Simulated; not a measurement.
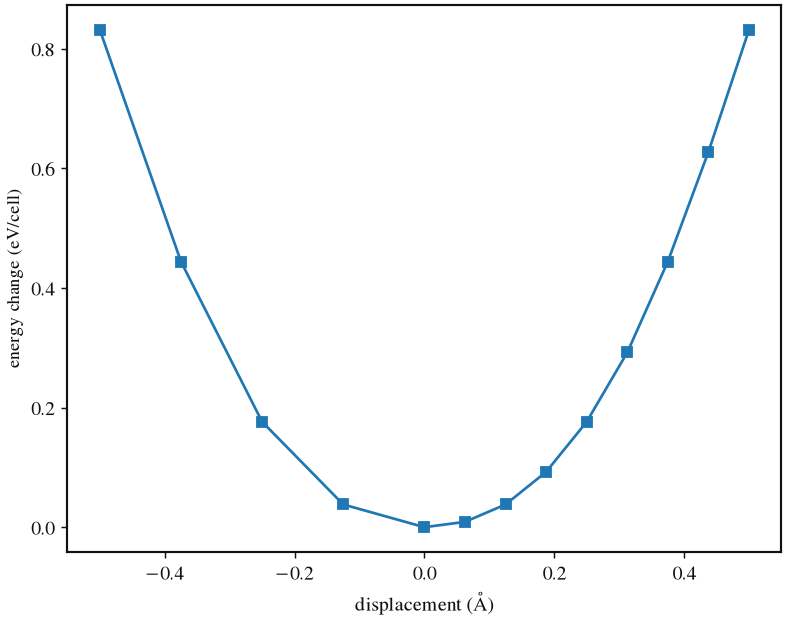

The figure shows the energy change against displacement for TaRu, space group P4/mmm (No. 123).

The given structure:
```xyz
2
Lattice="3.0530 0.0000 0.0000 0.0000 3.0530 0.0000 0.0000 0.0000 3.3890" Properties=species:S:1:pos:R:3 pbc="T T T"
Ta    1.5265    1.5265    1.6945
Ru    0.0000    0.0000    0.0000
```

How it was computed, with an electronic-structure code: all atoms of one element of a crystal moved along a line, all else fixed, by plane-wave density functional theory with PAW datasets, free energies less that of the undisturbed cell, pressure positive in compression; scalar-relativistic. Level: PBEsol, no spin polarisation.

wave cutoff 420 eV; k mesh 16×16×14; occupations Gaussian; smearing width 0.15 eV; k shift (0, 0, 0) (mesh steps); start as given; moved element Ta; direction (0, 0, 1) (Cartesian unit vector).

The points at displacement −0.375, −0.125, 0.25 and 0.5 follow from computed ones by symmetry.

From this curve and the settings, what does the calculation give for the force along the direction (sum over moved atoms) and pressure at the same points?

The force along the direction (sum over moved atoms) falls from 3.44 eV/Å at displacement −0.5000 Å to −3.44 eV/Å at 0.5000 Å, and changes sign near 0.00 Å. The pressure goes from 16.2 GPa at displacement −0.5000 Å to 16.2 GPa at 0.5000 Å, not monotonically, with a low of −5.2 GPa at 0.0000 Å, and changes sign near −0.25 Å and 0.25 Å.

| displacement (Å) | force along the direction (sum over moved atoms) (eV/Å) | pressure (GPa) |
| --- | --- | --- |
| −0.5000 | 3.44 | 16.2 |
| −0.3750 | 2.71 | 6.8 |
| −0.2500 | 1.58 | 0.0 |
| −0.1250 | 0.65 | −3.9 |
| 0.0000 | 0.00 | −5.2 |
| 0.0625 | −0.29 | −4.9 |
| 0.1250 | −0.65 | −3.9 |
| 0.1875 | −1.10 | −2.3 |
| 0.2500 | −1.58 | 0.0 |
| 0.3125 | −2.14 | 3.0 |
| 0.3750 | −2.71 | 6.8 |
| 0.4375 | −3.11 | 11.2 |
| 0.5000 | −3.44 | 16.2 |

Caveats: reference crystal is not relaxed.

Timing: 9 of the runs behind this (PBEsol single point; inputs of 2 atoms) took 11 to 18 s of wall time each (median 13 s), on one thread of Arm Neoverse V2 or Intel Xeon Platinum 8488C (Sapphire Rapids). Launch command: `dft run input.yaml --threads 1 --pin off --max-ram 2560MiB --backend cpu --events-out ev --progress --plain --runs-dir out`. The hosts were shared, and the program was a development build.
